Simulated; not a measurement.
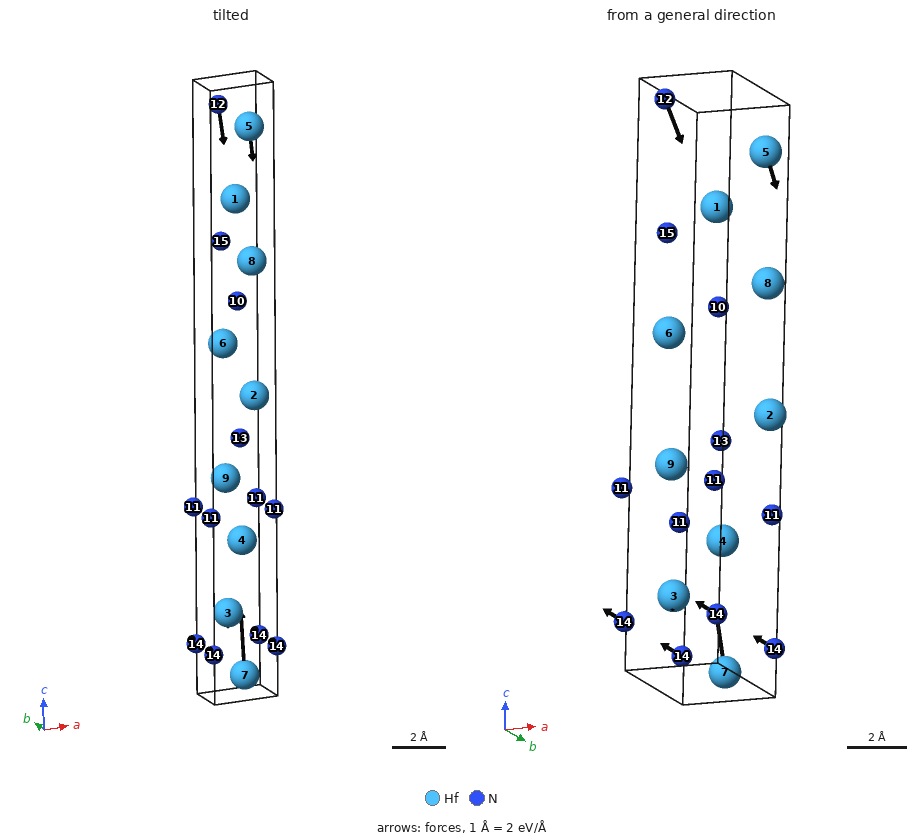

The crystal in a spheres-only representation, seen slightly off an axis and from a general direction. The simulation cell is drawn as a box. The arrows are the computed forces on the atoms.

System: Hf$_{3}$N$_{2}$. Computational set-up: DFT r2SCAN, scalar-relativistic, plane waves, PAW, a cutoff energy of 500 eV, k-point mesh 17×17×2, Gaussian smearing of 0.15 eV, no spin polarisation.

Is the structure at rest?

No. The atoms still feel forces of up to about 4 eV/Å, far above a usual threshold of 0.01 to 0.03 eV/Å.

Which atom feels the largest force?

Hf7, about 4 eV/Å.

It goes back to a structure listed in the Materials Project. The cell was then strained or its atoms displaced on purpose. It went into a calculation with the program.

Cost: the r2SCAN single point behind this (15 atoms in its input) took 6.3 min of wall time on 2 threads of Intel Xeon 6975P-C (Granite Rapids), with a peak memory of 4.4 GiB. The host was shared, so the time is rough. The program was a development build.
